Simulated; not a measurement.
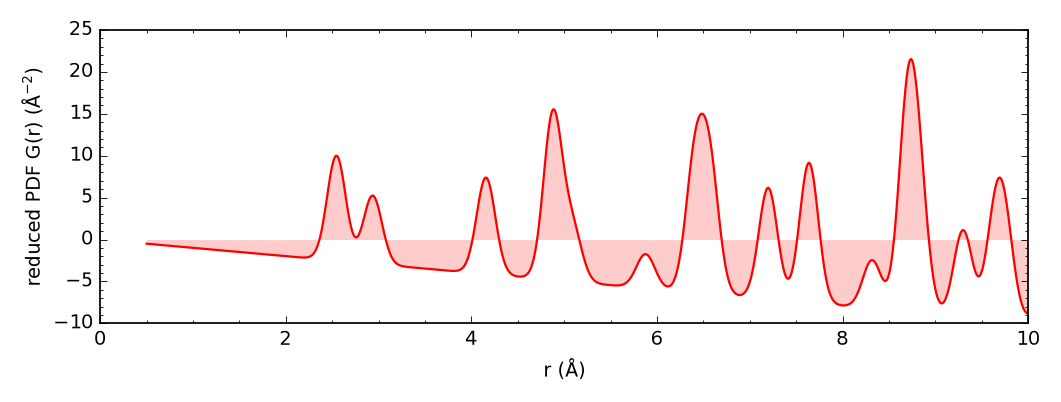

Computed X-ray G(r), with each pair weighted by the product of the atomic numbers (X-ray weights at Q = 0) and a uniform peak width σ = 0.10 Å.

Candidate polymorphs:

A. 
```cif
data_structure
_symmetry_space_group_name_H-M 'P 1'
_symmetry_Int_Tables_number 1
_cell_length_a 2.9400
_cell_length_b 2.9400
_cell_length_c 2.9400
_cell_angle_alpha 90.000
_cell_angle_beta 90.000
_cell_angle_gamma 90.000
_cell_volume 25.41
loop_
_atom_site_label
_atom_site_type_symbol
_atom_site_fract_x
_atom_site_fract_y
_atom_site_fract_z
_atom_site_occupancy
Fe1 Fe 0.00000 0.00000 0.00000 1
Fe2 Fe 0.50000 0.50000 0.50000 1
```

B. 
```
Fe
1.0
     3.52100    0.00000    0.00000
     0.00000    3.52100    0.00000
     0.00000    0.00000    3.52100
Fe
4
Direct
  0.00000 0.00000 0.00000
  0.00000 0.50000 0.50000
  0.50000 0.00000 0.50000
  0.50000 0.50000 0.00000
```

All cells are input geometries of electronic-structure calculations (not necessarily at equilibrium).

Question: Which candidate gives this PDF?

Answer: Candidate A, Fe, Im-3m (first clear peaks at 2.55 Å (Fe–Fe) and 2.94 Å (Fe–Fe)). B would give first clear peaks at 2.49 Å (Fe–Fe) and 3.52 Å (Fe–Fe).

Of two timed runs behind this (inputs of 2 atoms), the shorter took 14 s of wall time and the longer 17 s, on 2 threads (processor not recorded). The program was a development build.
